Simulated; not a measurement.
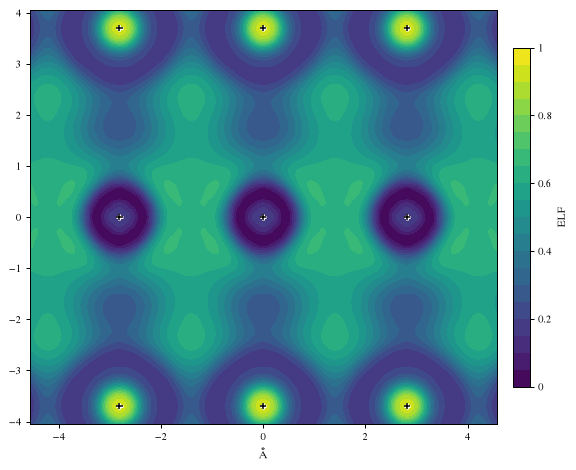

The ELF on a plane through atoms (crosses mark nuclei in the plane).

Theory: DFT r2SCAN, scalar-relativistic, plane waves, PAW.

Candidates:
A. Al$_{3}$Cu, a = 2.81 Å, b = 2.81 Å, c = 7.39 Å, α = 90.00°, β = 90.00°, γ = 90.00°. Space group P4/mmm; a cell that goes back to a database of computed crystals (as listed there, or changed since), not necessarily the ambient phase; computed without spin polarisation.
B. SnSe, a = 4.29 Å, b = 4.29 Å, c = 11.16 Å, α = 90.00°, β = 90.00°, γ = 90.00°. Space group P4/nmm; a structure from a database of computed crystals, not necessarily the ambient phase; changed on purpose from its base cell (strain +0.000 along x and y, +0.015 along z, atoms carried along).

### Which system is this?

Candidate A: Al$_{3}$Cu on the (010) plane of the conventional cell, which holds Al and Cu. Al–Al (2.81 Å): the ELF peaks at about 0.65 between the atoms. Cu–Cu (2.81 Å): the ELF is about 0.30 at the midpoint: no localised pair shows between them.

Run times: of two timed runs behind this (r2SCAN single point; inputs of 4 atoms), the shorter took 9 s of wall time and the longer 13 s, on one thread of AMD EPYC 9R45 (Zen 5). The hosts were shared with other jobs. The program was a development build.
